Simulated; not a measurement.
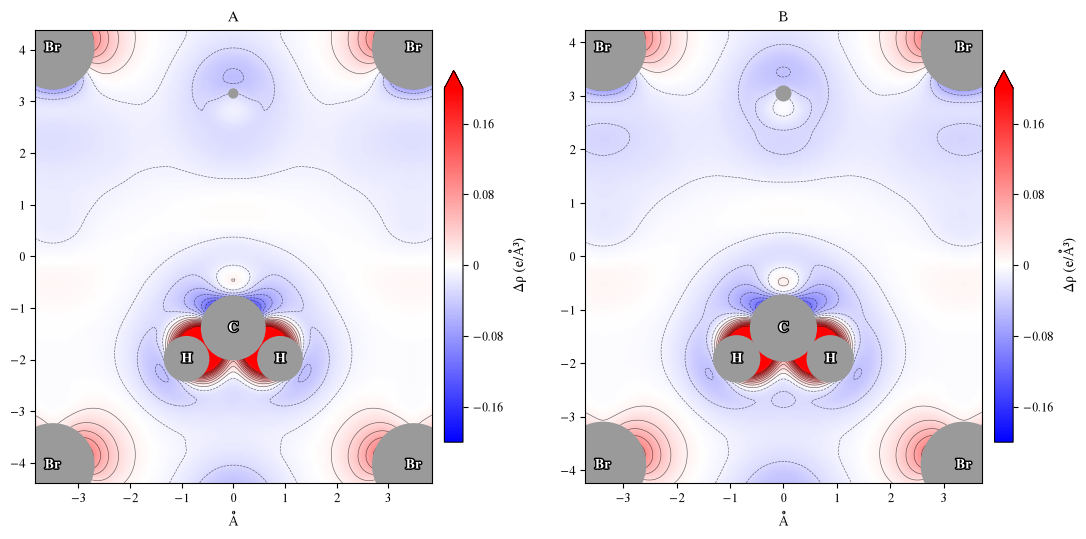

H$_{3}$CBr: deformation density on the (010) plane of the conventional cell at two volumes, with the same fractional coordinates and one colour scale. Grey discs cover the cores. Panel B has 90 % of the volume of panel A.

Space group Cmc2_1. The cell comes from a database of computed structures, not from a measurement.

Level of theory: DFT PBE, scalar-relativistic, plane waves, PAW.

What changes between the database cell and the scaled one?

The pressure is 0.2 GPa in A and 5.7 GPa in B.
The rearranged charge is 0.20 e an atom in A and 0.20 e in B.
The scaled cell isn't relaxed: forces reach 1.4 eV/Å.

Of two timed runs behind this (inputs of 10 atoms), the shorter took 1.8 min of wall time and the longer 1.9 min, on 2 threads of Arm Neoverse N1. The hosts were shared with other jobs. The program was a development build.
